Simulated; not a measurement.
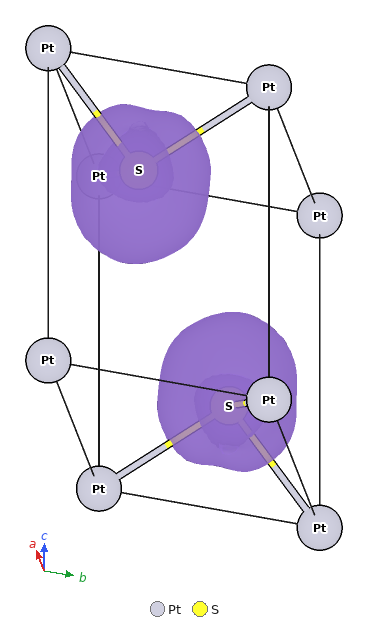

Figure. PtS2. Isosurface of the ELF at 0.7 (purple), seen at an oblique angle. Core shells and regions of very low density are left out. Sticks mark near contacts.

Space group P-3m1; started from the PtS2 prototype; changed on purpose from its base cell (volume × 1.040).

Computed with an electronic-structure code, DFT r2SCAN, scalar-relativistic, plane waves, PAW.

Question: Identify the bonds, lone pairs and shells in this picture.

Answer: The ELF exceeds this value in two regions wrapped around S (the valence shell of each), counted in one cell of 3 atoms. Any copies at cell faces, edges or corners count once. Along the contacts the grid gives the following. Pt–S (2.39 Å): the ELF peaks at about 0.90 in the valence shell of S, 0.8 Å from its nucleus, and is about 0.50 at the midpoint.

Timing: the r2SCAN fixed-volume relaxation behind this (3 atoms in its input) took 6.2 s (wall time) on 4 threads of Arm Neoverse V2, with a peak memory of 0.53 GiB. The host was shared with other jobs. The program was a development build.
